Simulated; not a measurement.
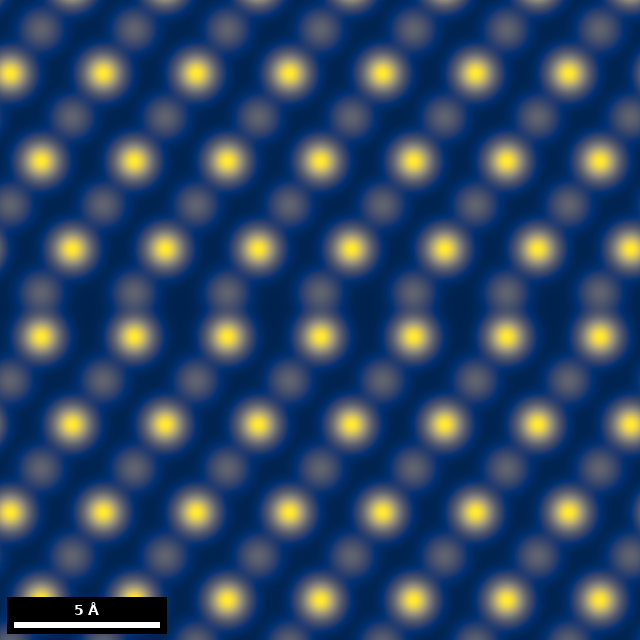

HAADF-like image of ZrS (Fm-3m, No. 225) along [110]. The image is simulated as a sum over atoms of Z^1.7, blurred by a 0.92 Å probe (no channelling). The display is stretched by a gamma of 0.65; percentages refer to the linear signal.

One planar defect was built into the perfect crystal by geometry alone, without relaxation. Host structure: the end point of a relaxation with DFT, PAW plane waves, r2scan.

> Where does the periodic pattern break, and how?

A planar fault (a stacking fault or antiphase boundary) runs horizontally about 11 Å below the top edge. The part above it is shifted along the boundary by 2/3 of the 3.20 Å repeat of the rows (2.1 Å to the right, the same as 1.1 Å to the left); both parts keep the same orientation.

Cost: the run behind this (2 atoms in its input) took 20 s (wall time) on 2 threads of Arm Neoverse V1. The host was shared with other jobs. The program was a development build.
